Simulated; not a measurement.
System: AgI, space group P4/nmm (No. 129).

Input of the run:
```
crystal:
  lattice:
    - [4.3953279673, 0.0, 0.0]
    - [0.0, 4.3953279673, 0.0]
    - [0.0, 0.0, 6.4313930436]
  atoms:
    - { symbol: Ag, position: [0.0, 0.0, 0.0] }
    - { symbol: Ag, position: [0.5, 0.5, 0.0] }
    - { symbol: I, position: [0.0, 0.5, 0.7086198021] }
    - { symbol: I, position: [0.5, 0.0, 0.2913801979] }
kpoints:
  mp_grid: { grid: [6, 6, 4] }
hamiltonian:
  xc: r2scan
scf:
  occupations: { method: fixed }
dielectric: {}
```

Launched with:
```bash
dft run input.yaml --threads 2 --pin off --max-ram 2211MiB --backend cpu --events-out ev --progress --plain --runs-dir out
```

Calculation: Born effective charges by linear response at the zone centre, in units of the proton charge, Cartesian axes of the given cell; DFT, r2SCAN, plane waves, PAW. Level: r2SCAN, no spin polarisation.

periodic directions 3; potentials PAW; wave cutoff 500 eV; k mesh 6×6×4.

What does the calculation give for the mean Born effective charge of each atom? The cases: Ag 1; Ag 2; I 1; I 2.

All are equal in size, 1.14 e, and the charges add up to 0.00 e. Ag 1, Ag 2, I 1 and I 2 are equally anisotropic; for Ag 1: its diagonal components run from 1.00 to 1.21 e.

| atom | mean Born effective charge (e) | Born charge xx (e) | Born charge zz (e) |
| --- | --- | --- | --- |
| Ag 1 | 1.137 | 1.205 | 1.001 |
| Ag 2 | 1.137 | 1.205 | 1.001 |
| I 1 | −1.137 | −1.205 | −1.001 |
| I 2 | −1.137 | −1.205 | −1.001 |

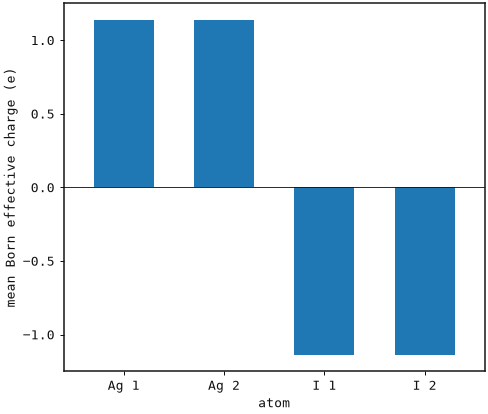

Timing: the run behind this (4 atoms in its input) took 5 min on 2 threads of Arm Neoverse V1, with a peak memory of 2.1 GiB. The host was shared, and the program was a development build.
